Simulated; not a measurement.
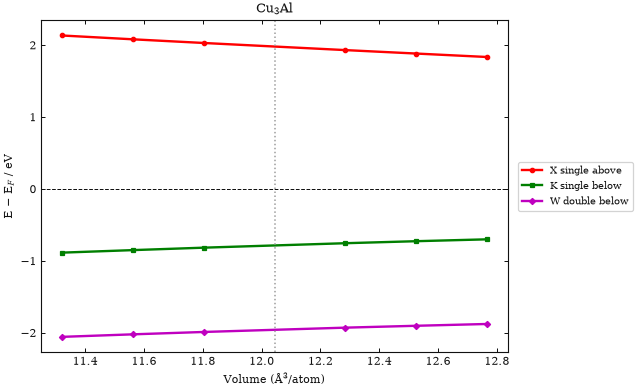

Levels at named k points against volume, from the Fermi level of each run. Each is named by its point, its degeneracy (spin aside) and its side of the Fermi level at the middle volume, where it is the nearest level on that side. One run is left out (dotted line).

System: Cu₃Al, space group Fm-3m, 4 atoms in the primitive cell. The cell is scaled at fixed shape and fractional positions; at the middle volume, cubic a = 5.776 Å. Level of theory: PBEsol, built-in PAW, no spin polarisation, no spin-orbit coupling, 8×8×8 k mesh, 420 eV cutoff, Fermi-Dirac smearing of 0.05 eV.

| volume | X single above (eV) | K single below (eV) | W double below (eV) |
| --- | --- | --- | --- |
| 11.32 Å³/atom | 2.13 | −0.89 | −2.06 |
| 11.56 Å³/atom | 2.08 | −0.85 | −2.02 |
| 11.80 Å³/atom | 2.03 | −0.82 | −1.99 |
| 12.28 Å³/atom | 1.93 | −0.76 | −1.93 |
| 12.53 Å³/atom | 1.88 | −0.73 | −1.90 |
| 12.77 Å³/atom | 1.83 | −0.70 | −1.88 |

**Estimate the levels at 12.04 Å³/atom.**

Fits against the logarithm of the volume give +1.98 eV for X single above, −0.79 eV for K single below and −1.96 eV for W double below. The run gives +1.98, −0.79 and −1.96 eV; the largest miss is under 0.01 eV.

**Does any of these levels cross the Fermi level?**

No: each stays on its side over the whole range; the nearest approach is 0.70 eV.

The PAW data sets were made with another functional. The cell comes from a database of computed structures, and whether it is the stable form of this composition wasn't checked. The Fermi level is that of this mesh and smearing. The pressure runs from 10 to −8 GPa along the series.

Wall time of the runs with 4 atoms in the input: PBEsol single point (6 runs), 1.5 to 2.1 s each on one thread of Intel Xeon at 2.3 GHz; PBEsol elastic-constant run, 20 s on 2 threads of Intel Xeon 6975P-C (Granite Rapids). Launch command of the longest: `dft run input.yaml --threads 2 --pin off --max-ram 5632MiB --backend cpu --events-out ev --progress --plain --runs-dir out`. The times give a sense of scale, and aren't a controlled comparison. The hosts were shared, and the program was a development build.
